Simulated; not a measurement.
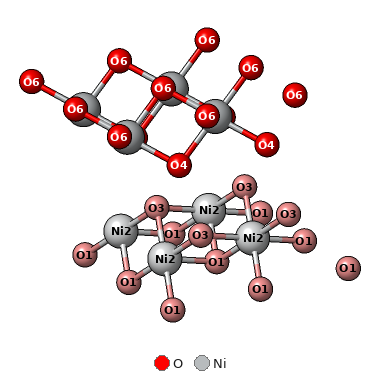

The system is a bilayer of two NiO₂ sheets (1T type), the upper one turned by 180 degrees about the normal (6 atoms in the cell); the picture shows the structure at the first grid point; the lower layer is drawn fainter. The upper layer of a bilayer is slid over the lower one; relaxed at each slide: nothing; the origin of the map has O4 above O3; the distance between the facing planes is held at 2.55 Å. Places are given modulo a cell vector. The map is drawn in real space over the plane of the slide. The grid has 6 × 6 points; 7 points were computed and 29 follow by symmetry. Energies: meV/Å², counted from the lowest grid point. At a held distance the lowest stacking need not be the one that binds best once the distance relaxes. The calculation used DFT PBE+D3(BJ), scalar-relativistic, plane waves, PAW. Settings: cutoff 420 eV, k-mesh 12×12×1, gaussian smearing 0.05 eV, no spin polarisation.

Its coordinates:

```xyz
6
Lattice="2.8112 0.0000 0.0000 -1.4056 2.4345 0.0000 0.0000 0.0000 21.2824" Properties=species:S:1:pos:R:3 pbc="T T T"
O     1.4056    2.4181    4.5000
Ni    0.0000    1.6066    5.4456
O     1.4056    0.7951    6.3912
O     1.4056    0.7951    8.9412
Ni    2.8112    1.6066    9.8868
O     1.4056    2.4181   10.8324
```

Range: slide of the upper layer along the first cell vector from 0.000 to 0.833; slide of the upper layer along the second cell vector from 0.000 to 0.833.

Question: Predict the map.

Answer: The lowest grid point is at (2/6, 4/6) of the cell vectors; the map holds 2 wells of about this depth. The highest grid point, (0/6, 0/6) of the cell vectors, lies 10.6 meV/Å² above the lowest. On the interpolated surface the easiest way out of the lowest well to a well of about the same depth near (4/6, 2/6) of the cell vectors passes a barrier of about 1 meV/Å². Facing atoms of the upper layer at the lowest point: O above O of a deeper plane, the Ni behind them above O; at the highest: O above O, the Ni behind them above Ni.

| second ↓, first → | 0/6 | 1/6 | 2/6 | 3/6 | 4/6 | 5/6 |
| --- | --- | --- | --- | --- | --- | --- |
| 5/6 | 8.1 | 4.5 | 1.1 | 1.1 | 4.5 | 8.1 |
| 4/6 | 3.3 | 1.1 | 0.0 | 1.1 | 3.3 | 4.5 |
| 3/6 | 1.0 | 1.1 | 1.1 | 1.0 | 1.1 | 1.1 |
| 2/6 | 3.3 | 4.5 | 3.3 | 1.1 | 0.0 | 1.1 |
| 1/6 | 8.1 | 8.1 | 4.5 | 1.1 | 1.1 | 4.5 |
| 0/6 | 10.6 | 8.1 | 3.3 | 1.0 | 3.3 | 8.1 |

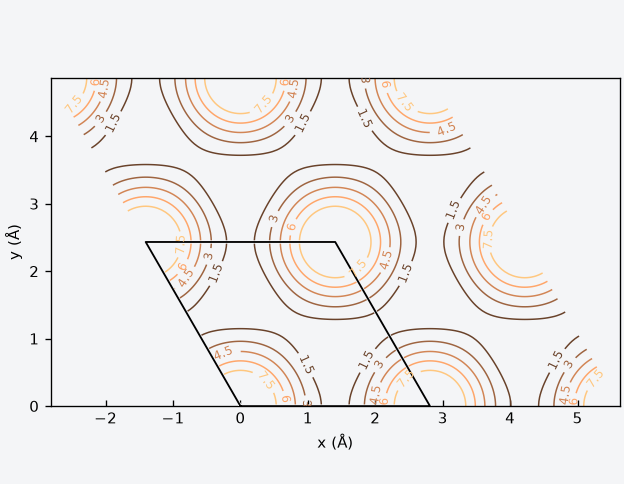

The picture shows contour lines labelled in meV/Å² (none above 7.5), the outline of one cell of the 2 × 2 shown. Between grid points the surface is interpolated.

Each point was launched as `dft run input.yaml --threads 1 --pin off --max-ram 3072MiB --backend cpu --events-out ev --progress --plain --runs-dir out`. The whole map (7 points run) took 8.1 min on 1 thread of Arm Neoverse N1, on a shared host.
